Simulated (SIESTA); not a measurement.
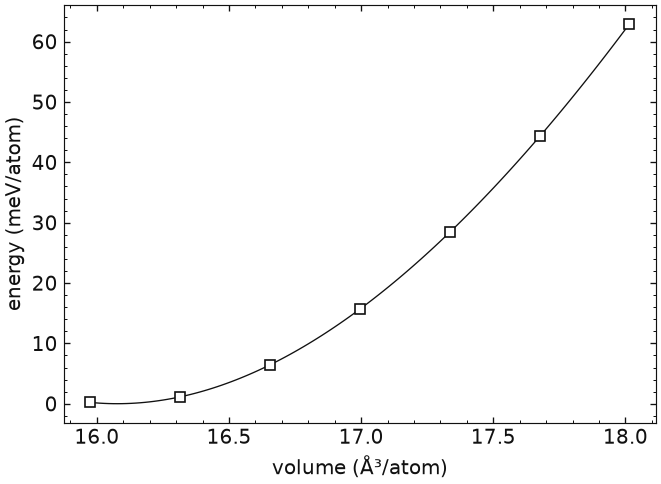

The figure shows the energy against volume for SrO, space group P6_3/mmc (No. 194).

Cell as given: a = 3.553 Å, b = 3.553 Å, c = 6.217 Å, α = 90.00°, β = 90.00°, γ = 120.00°; 4 atoms.

Calculation (SIESTA 5.4.2): DFT in numerical atomic orbitals with pseudopotentials, no spin polarisation; energies at scaled volumes of the given cell, shape and fractions fixed, counted from the fit's minimum, third-order Birch-Murnaghan fit. Level: LDA.

- k mesh: 9×9×5
- occupations: Fermi–Dirac
- smearing width: 0.05 eV
- potentials: PseudoDojo 0.4 standard, converted to PSML, two zetas on semicore shells
- program settings: basis DZP, mesh cutoff 800 Ry

This calculation gives: equilibrium volume 16.08 Å³/atom and bulk modulus 106 GPa.

Now the level changes from LDA to PBEsol. How do these quantities change?

The equilibrium volume rises from 16.08 to 16.64 Å³/atom (+3.5 %) and the bulk modulus falls from 106 to 96 GPa (−9.4 %).

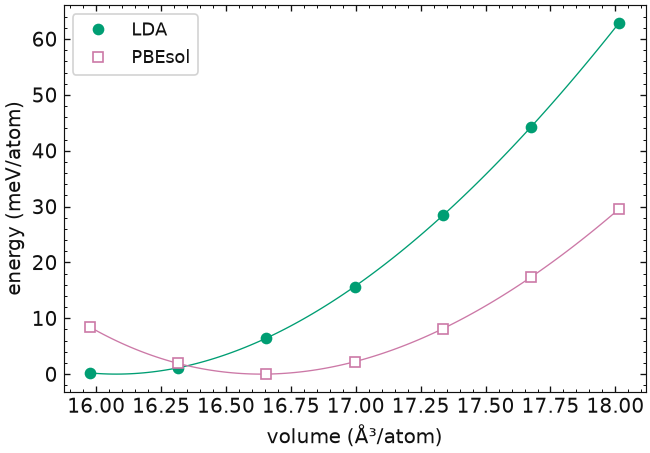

The two results together.

For both, limits of the calculation: mulliken charges of long orbitals; the atomic fractions, and in a volume scan the shape, are frozen while scaling, which makes layered, chain and framework solids too stiff.

V0 and the bulk modulus come from third-order Birch–Murnaghan fits.

Wall time of the runs with 4 atoms in the input: LDA single point (7 runs), 56 to 67 s each; PBEsol single point (7 runs), 58 to 75 s each; LDA equation of state, 7.2 min; PBEsol equation of state, 7.4 min. They ran on one thread of Intel Xeon 6975P-C (Granite Rapids). The times give a sense of scale, and aren't a controlled comparison. The hosts were shared with other jobs.
